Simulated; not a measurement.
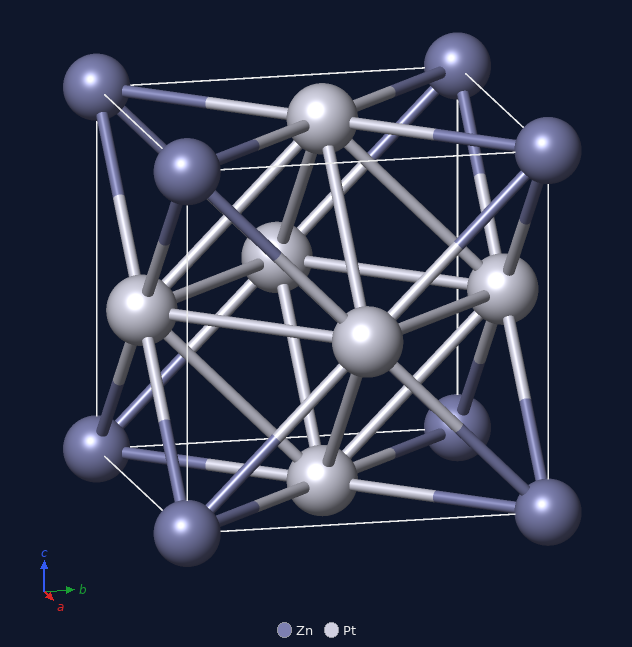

Drawn in the ball-and-stick manner and seen slightly off an axis. The conventional unit cell is outlined; an atom on or near a face, edge or corner is repeated at each equivalent position.

Cell dimensions are a = 3.934 Å, b = 3.934 Å, c = 3.934 Å, α = 90.00°, β = 90.00°, γ = 90.00°.

Bonds are drawn for Pt–Pt up to 3.12 Å, Pt–Zn up to 3.12 Å (cut-off distances).

Question: What is the formula unit?

Answer: ZnPt3. The cell holds 1 Zn, 3 Pt, counting shared atoms by their share.

Question: Which space group does it belong to?

Answer: Pm-3m (No. 221), with Zn on 1a and Pt on 3c.

Question: Name the structure type.

Answer: Cu₃Au (L1₂) type.

Question: How far does the bonding extend?

Answer: The bonds build a three-dimensional framework.

The cell started as a structure as deposited in the Crystallography Open Database. The cell was then strained or its atoms displaced on purpose. The program was used for an electronic-structure calculation on it.

At this level of theory the cell isn't at rest (stretched, at -10 GPa), so its distances can differ from those at equilibrium, the more so the softer the solid.

The PBEsol single point behind this (4 atoms in its input) needed 29 s of wall time on one thread (processor not recorded). The command was `dft run input.yaml --threads 1 --pin off --max-ram 1331MiB --backend cpu --events-out ev --progress --plain --runs-dir out`. The program was a development build.
